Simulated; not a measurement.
## Geometry relaxation, with input and output: YH$_{3}$O$_{3}$ (part 2 of 2)

YH$_{3}$O$_{3}$ (14 atoms in the cell); DFT PBE, scalar-relativistic, plane waves, PAW, no spin polarisation; cutoff 420 eV, 6×6×6 k-mesh, Gaussian smearing of 0.02 eV. The structure derives from an entry of the Crystallography Open Database.

Geometry of the input (Å; fractional positions):
```
6.3481  0.0000  0.0000
-3.1741  5.4976  0.0000
0.0000  0.0000  3.5512
Y  0.3333  0.6667  0.2500
Y  0.6667  0.3333  0.7500
H  0.2791  0.1396  0.2500
H  0.1395  0.2791  0.7500
H  0.8604  0.1395  0.2500
H  0.7209  0.8604  0.7500
H  0.8605  0.7209  0.2500
H  0.1396  0.8605  0.7500
O  0.3975  0.3122  0.2500
O  0.0853  0.3975  0.7500
O  0.6878  0.0853  0.2500
O  0.6025  0.6878  0.7500
O  0.9147  0.6025  0.2500
O  0.3122  0.9147  0.7500
```

## Output, continued
```
--- Forces (eV/Å), atoms counted from 1 ---
  atom   1  Y     -0.00000000     0.00000000     0.00000000
  atom   2  Y      0.00000000    -0.00000000    -0.00000000
  atom   3  H      0.00005187    -0.00190226     0.00000000
  atom   4  H      0.00167334    -0.00090621     0.00000000
  atom   5  H      0.00162147     0.00099605    -0.00000000
  atom   6  H     -0.00005187     0.00190226    -0.00000000
  atom   7  H     -0.00167334     0.00090621    -0.00000000
  atom   8  H     -0.00162147    -0.00099605     0.00000000
  atom   9  O      0.00062300     0.00230326    -0.00000000
  atom  10  O     -0.00168318     0.00169116     0.00000000
  atom  11  O     -0.00230618    -0.00061209     0.00000000
  atom  12  O     -0.00062300    -0.00230326     0.00000000
  atom  13  O      0.00168318    -0.00169116    -0.00000000
  atom  14  O      0.00230618     0.00061209    -0.00000000
  max |Σ_I F_I| component: 5.64e-18 eV/Å
--- Stress (GPa, compression-positive) ---
        0.027108      -0.000000       0.000000
        0.000000       0.027108       0.000000
        0.000000       0.000000       0.035165
  P = ⅓ Tr σ = 0.0298 GPa (0.298 kbar)
--- Band table (eV; the first three rows and the last of 32) ---
  k-point 0: bands = ["-34.3393", "-34.3202", "-14.8423", "-14.8423", "-14.5286", "-14.5286", "-14.1649", "-14.1165", "-12.8485", "-11.7987", "-11.7987", "-11.6578", "-11.3068", "-11.3068", "-0.4238", "0.0302", "0.0302", "1.0883", "1.0883", "1.3455", "2.4495", "3.4257", "3.7237", "3.7621", "3.7621", "4.1842", "4.1842", "4.3580", "4.3580", "4.9146", "4.9146", "5.6353", "9.4464", "11.1214", "11.6696", "11.6696", "12.2616", "12.2616", "12.8439", "13.7927", "13.7927", "14.1091", "14.1091", "15.1344", "15.1344", "15.6394"]
  k-point 1: bands = ["-34.3301", "-34.3134", "-14.7624", "-14.7624", "-14.4769", "-14.4769", "-14.4515", "-14.4209", "-12.4797", "-11.8493", "-11.8493", "-11.5020", "-11.4131", "-11.4131", "-0.2229", "0.0798", "0.0798", "0.8626", "0.8626", "1.3100", "2.5479", "3.5337", "3.7106", "3.8455", "3.8455", "3.9155", "3.9155", "4.4886", "4.4886", "4.9141", "4.9141", "5.1175", "9.9782", "11.3789", "11.7001", "11.7001", "12.4961", "12.4961", "13.0206", "13.7983", "13.7983", "13.9171", "13.9171", "15.5780", "15.6004", "15.6004"]
  k-point 2: bands = ["-34.3105", "-34.3009", "-14.8957", "-14.8510", "-14.5697", "-14.5697", "-14.3848", "-14.3848", "-11.9335", "-11.9335", "-11.9004", "-11.6657", "-11.6657", "-11.3411", "0.1878", "0.1878", "0.2585", "0.5126", "0.5126", "1.1443", "2.7111", "3.5426", "3.6713", "3.6713", "3.8084", "3.8084", "3.9009", "4.3890", "4.5502", "4.5502", "4.8597", "4.8597", "10.9678", "11.8624", "11.9793", "11.9793", "12.9154", "12.9154", "13.5047", "13.7458", "13.7458", "13.9313", "13.9313", "14.7211", "16.0957", "16.0957"]
  k-point 31: bands = ["-34.2976", "-34.2976", "-15.1033", "-15.1033", "-14.4143", "-14.4143", "-14.3243", "-14.3243", "-11.9877", "-11.9877", "-11.9140", "-11.9140", "-11.3373", "-11.3373", "0.0661", "0.0661", "0.1073", "0.1073", "1.0157", "1.0157", "3.1981", "3.1981", "3.2072", "3.2072", "3.9916", "3.9916", "4.3394", "4.3394", "4.5077", "4.5077", "4.9467", "4.9467", "11.7505", "11.7505", "13.1287", "13.1287", "13.2008", "13.2008", "13.3572", "13.3572", "13.8698", "13.8698", "14.2934", "14.2934", "15.1239", "15.1239"]
--- Relaxed structure (5 steps of the walk, 5 accepted, 1 SCFs on fresh bases) ---
  F+E_penalty+E_count = -11209.51743797 eV   max|allowed force component| = 2.306e-3 eV/Å   (the final SCF, on the basis selected at the relaxed cell)
  cell:  # Å, volume = 124.3713 Å³
    - [6.370445697058406, -5.206826547386817e-19, 1.226095967639342e-34]
    - [-3.185222848529203, 5.516967807081846, -2.591045653352266e-35]
    - [6.858859551834756e-35, 2.2862865172782516e-35, 3.538750262696098]
  atoms:
    - { symbol: Y, position: [0.3333333333333333, 0.6666666666666667, 0.25] }
    - { symbol: Y, position: [0.6666666666666667, 0.33333333333333337, 0.75] }
    - { symbol: H, position: [0.28038295416719705, 0.13993679393765243, 0.25] }
    - { symbol: H, position: [0.14044616022954465, 0.2803829541671971, 0.75] }
    - { symbol: H, position: [0.8600632060623477, 0.14044616022954462, 0.25] }
    - { symbol: H, position: [0.7196170458328031, 0.8600632060623477, 0.75] }
    - { symbol: H, position: [0.8595538397704554, 0.7196170458328031, 0.25] }
    - { symbol: H, position: [0.13993679393765257, 0.8595538397704556, 0.75] }
    - { symbol: O, position: [0.3984067104380329, 0.3120217423790484, 0.25] }
    - { symbol: O, position: [0.0863849680589845, 0.39840671043803283, 0.75] }
    - { symbol: O, position: [0.6879782576209517, 0.08638496805898455, 0.25] }
    - { symbol: O, position: [0.6015932895619671, 0.6879782576209518, 0.75] }
    - { symbol: O, position: [0.9136150319410155, 0.6015932895619672, 0.25] }
    - { symbol: O, position: [0.31202174237904834, 0.9136150319410156, 0.75] }
```

## Trajectory as extended XYZ (Å, eV, eV/Å), 6 frames, from step=1 to step=6
```
14
Lattice="6.3481 0.0000 0.0000 -3.1741 5.4976 0.0000 0.0000 0.0000 3.5512" Properties=species:S:1:pos:R:3:forces:R:3 step=1 energy=-11209.51615 pressure_GPa=0.15
Y     0.0000    3.6651    0.8878    0.0000   0.0000   0.0000
Y     3.1741    1.8325    2.6634    0.0000   0.0000   0.0000
H     1.3286    0.7675    0.8878   -0.0029  -0.0184   0.0000
H    -0.0004    1.5343    2.6634    0.0145  -0.0117   0.0000
H     5.0192    0.7668    0.8878    0.0174   0.0067   0.0000
H     1.8455    4.7301    2.6634    0.0029   0.0184   0.0000
H     3.1745    3.9633    0.8878   -0.0145   0.0117   0.0000
H    -1.8451    4.7308    2.6634   -0.0174  -0.0067   0.0000
O     1.5326    1.7163    0.8878    0.0215   0.0187   0.0000
O    -0.7200    2.1854    2.6634   -0.0055   0.0280   0.0000
O     4.0955    0.4692    0.8878   -0.0269   0.0093   0.0000
O     1.6414    3.7814    2.6634   -0.0215  -0.0187   0.0000
O     3.8941    3.3122    0.8878    0.0055  -0.0280   0.0000
O    -0.9214    5.0285    2.6634    0.0269  -0.0093   0.0000
14
Lattice="6.3715 0.0000 0.0000 -3.1857 5.5178 0.0000 0.0000 0.0000 3.5430" Properties=species:S:1:pos:R:3:forces:R:3 step=2 energy=-11209.51365 pressure_GPa=-0.03
Y     0.0000    3.6786    0.8857    0.0000   0.0000   0.0000
Y     3.1857    1.8393    2.6572    0.0000   0.0000   0.0000
H     1.3389    0.7796    0.8857   -0.0057  -0.0163   0.0000
H    -0.0057    1.5493    2.6572    0.0113  -0.0131   0.0000
H     5.0269    0.7697    0.8857    0.0170   0.0032   0.0000
H     1.8468    4.7383    2.6572    0.0057   0.0163   0.0000
H     3.1914    3.9685    0.8857   -0.0113   0.0131   0.0000
H    -1.8411    4.7481    2.6572   -0.0170  -0.0032   0.0000
O     1.5421    1.7288    0.8857    0.0125  -0.0239   0.0000
O    -0.7262    2.1999    2.6572    0.0270  -0.0011   0.0000
O     4.1032    0.4710    0.8857    0.0145   0.0228   0.0000
O     1.6437    3.7890    2.6572   -0.0125   0.0239   0.0000
O     3.9119    3.3180    0.8857   -0.0270   0.0011   0.0000
O    -0.9175    5.0468    2.6572   -0.0145  -0.0228   0.0000
14
Lattice="6.3664 0.0000 0.0000 -3.1832 5.5134 0.0000 0.0000 0.0000 3.5422" Properties=species:S:1:pos:R:3:forces:R:3 step=3 energy=-11209.51551 pressure_GPa=0.03
Y     0.0000    3.6756    0.8855    0.0000   0.0000   0.0000
Y     3.1832    1.8378    2.6566    0.0000   0.0000   0.0000
H     1.3376    0.7733    0.8855   -0.0020  -0.0104   0.0000
H    -0.0010    1.5450    2.6566    0.0080  -0.0070   0.0000
H     5.0279    0.7717    0.8855    0.0100   0.0034   0.0000
H     1.8456    4.7401    2.6566    0.0020   0.0104   0.0000
H     3.1841    3.9684    0.8855   -0.0080   0.0070   0.0000
H    -1.8447    4.7418    2.6566   -0.0100  -0.0034   0.0000
O     1.5414    1.7225    0.8855    0.0074  -0.0008   0.0000
O    -0.7210    2.1961    2.6566    0.0044   0.0060   0.0000
O     4.1040    0.4736    0.8855   -0.0030   0.0068   0.0000
O     1.6418    3.7909    2.6566   -0.0074   0.0008   0.0000
O     3.9042    3.3173    0.8855   -0.0044  -0.0060   0.0000
O    -0.9208    5.0398    2.6566    0.0030  -0.0068   0.0000
14
Lattice="6.3690 0.0000 0.0000 -3.1845 5.5157 0.0000 0.0000 0.0000 3.5396" Properties=species:S:1:pos:R:3:forces:R:3 step=4 energy=-11209.51558 pressure_GPa=0.02
Y     0.0000    3.6772    0.8849    0.0000   0.0000   0.0000
Y     3.1845    1.8386    2.6547    0.0000   0.0000   0.0000
H     1.3400    0.7719    0.8849   -0.0013  -0.0054   0.0000
H     0.0016    1.5464    2.6547    0.0040  -0.0039   0.0000
H     5.0305    0.7746    0.8849    0.0054   0.0016   0.0000
H     1.8445    4.7439    2.6547    0.0013   0.0054   0.0000
H     3.1829    3.9693    0.8849   -0.0040   0.0039   0.0000
H    -1.8460    4.7411    2.6547   -0.0054  -0.0016   0.0000
O     1.5436    1.7212    0.8849    0.0014   0.0047   0.0000
O    -0.7188    2.1974    2.6547   -0.0033   0.0036   0.0000
O     4.1066    0.4762    0.8849   -0.0048  -0.0011   0.0000
O     1.6409    3.7945    2.6547   -0.0014  -0.0047   0.0000
O     3.9033    3.3184    0.8849    0.0033  -0.0036   0.0000
O    -0.9221    5.0396    2.6547    0.0048   0.0011   0.0000
14
Lattice="6.3704 0.0000 0.0000 -3.1852 5.5170 0.0000 0.0000 0.0000 3.5387" Properties=species:S:1:pos:R:3:forces:R:3 step=5 energy=-11209.51548 pressure_GPa=0.00
Y     0.0000    3.6780    0.8847    0.0000   0.0000   0.0000
Y     3.1852    1.8390    2.6541    0.0000   0.0000   0.0000
H     1.3404    0.7720    0.8847    0.0000  -0.0021   0.0000
H     0.0016    1.5469    2.6541    0.0018  -0.0011   0.0000
H     5.0316    0.7748    0.8847    0.0018   0.0011   0.0000
H     1.8448    4.7449    2.6541    0.0000   0.0021   0.0000
H     3.1836    3.9701    0.8847   -0.0018   0.0011   0.0000
H    -1.8464    4.7421    2.6541   -0.0018  -0.0011   0.0000
O     1.5442    1.7214    0.8847    0.0006   0.0026   0.0000
O    -0.7187    2.1980    2.6541   -0.0019   0.0018   0.0000
O     4.1076    0.4766    0.8847   -0.0025  -0.0007   0.0000
O     1.6411    3.7956    2.6541   -0.0006  -0.0026   0.0000
O     3.9039    3.3190    0.8847    0.0019  -0.0018   0.0000
O    -0.9224    5.0404    2.6541    0.0025   0.0007   0.0000
14
Lattice="6.3704 0.0000 0.0000 -3.1852 5.5170 0.0000 0.0000 0.0000 3.5387" Properties=species:S:1:pos:R:3:forces:R:3 step=6 energy=-11209.51744 pressure_GPa=0.03
Y     0.0000    3.6780    0.8847    0.0000   0.0000   0.0000
Y     3.1852    1.8390    2.6541    0.0000   0.0000   0.0000
H     1.3404    0.7720    0.8847    0.0001  -0.0019   0.0000
H     0.0016    1.5469    2.6541    0.0017  -0.0009   0.0000
H     5.0316    0.7748    0.8847    0.0016   0.0010   0.0000
H     1.8448    4.7449    2.6541   -0.0001   0.0019   0.0000
H     3.1836    3.9701    0.8847   -0.0017   0.0009   0.0000
H    -1.8464    4.7421    2.6541   -0.0016  -0.0010   0.0000
O     1.5442    1.7214    0.8847    0.0006   0.0023   0.0000
O    -0.7187    2.1980    2.6541   -0.0017   0.0017   0.0000
O     4.1076    0.4766    0.8847   -0.0023  -0.0006   0.0000
O     1.6411    3.7956    2.6541   -0.0006  -0.0023   0.0000
O     3.9039    3.3190    0.8847    0.0017  -0.0017   0.0000
O    -0.9224    5.0404    2.6541    0.0023   0.0006   0.0000
```

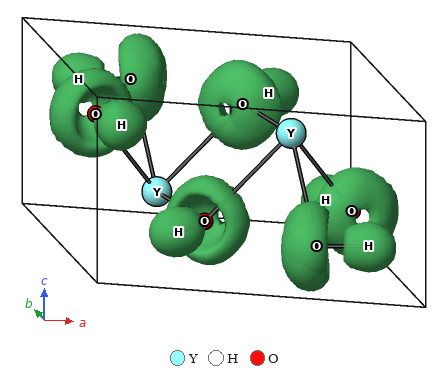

*Isosurface of the electron localisation function at 0.8 (green), seen slightly off an axis. Core shells and regions of very low density are left out. Sticks mark near contacts. The outline is the cell set on symmetry axes.*

Along the contacts the grid gives the following. O–H (0.97 Å): the ELF climbs to about 1 towards the hydrogen, as it does in any bond to H; a covalent bond by its length. Y–O (2.42 Å): the ELF peaks at about 0.85 in the valence shell of O, 0.6 Å from its nucleus, and drops to about 0.10 between the two atoms, which marks a closed-shell, largely ionic contact. The fields are those of the smooth PAW valence density.

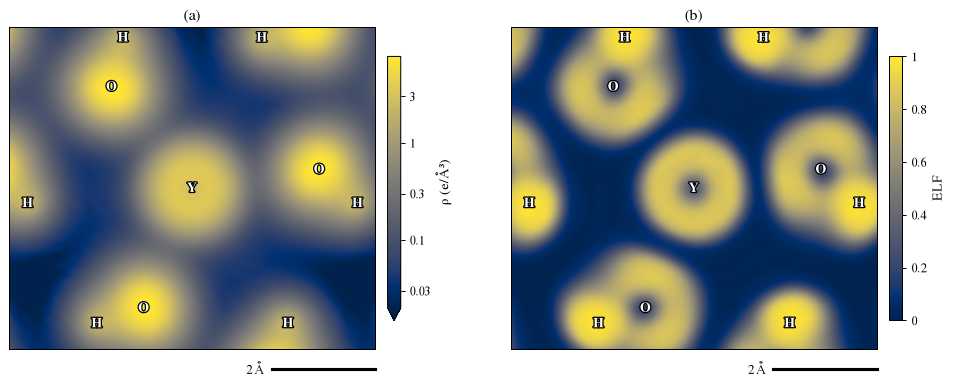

*(a) valence electron density; (b) electron localisation function on the (001) plane of the conventional cell.*

The section cuts through Y, H and O sites. Away from the nuclei the density in this plane falls to 0.01 e/Å³ at its lowest. The strong features right at Y lie inside the PAW spheres (semicore, d or f shells) and say nothing about bonding.

## Results in brief

| quantity | value |
| --- | --- |
| outcome | converged |
| space group (tolerance 0.01 Å) | P6₃/m (176) |
| electrons treated | 64 |
| free energy | −11209.5174 eV |
| Fermi energy | 7.541 eV |
| gap on the k-point mesh | 3.81 eV |
| pressure | 0.03 GPa |
| final volume | 124.37 Å³ |
| largest force (length of the vector) at the end | 0.002 eV/Å |
| final cell | a = 6.370 Å, b = 6.370 Å, c = 3.539 Å, α = 90.00°, β = 90.00°, γ = 120.00° |
| hardware | 4 threads of Intel Xeon (Granite Rapids), 12 GiB of memory available, shared host |
| wall time | 15 s (CPU time 50 s) |
| peak memory | 0.64 GiB |
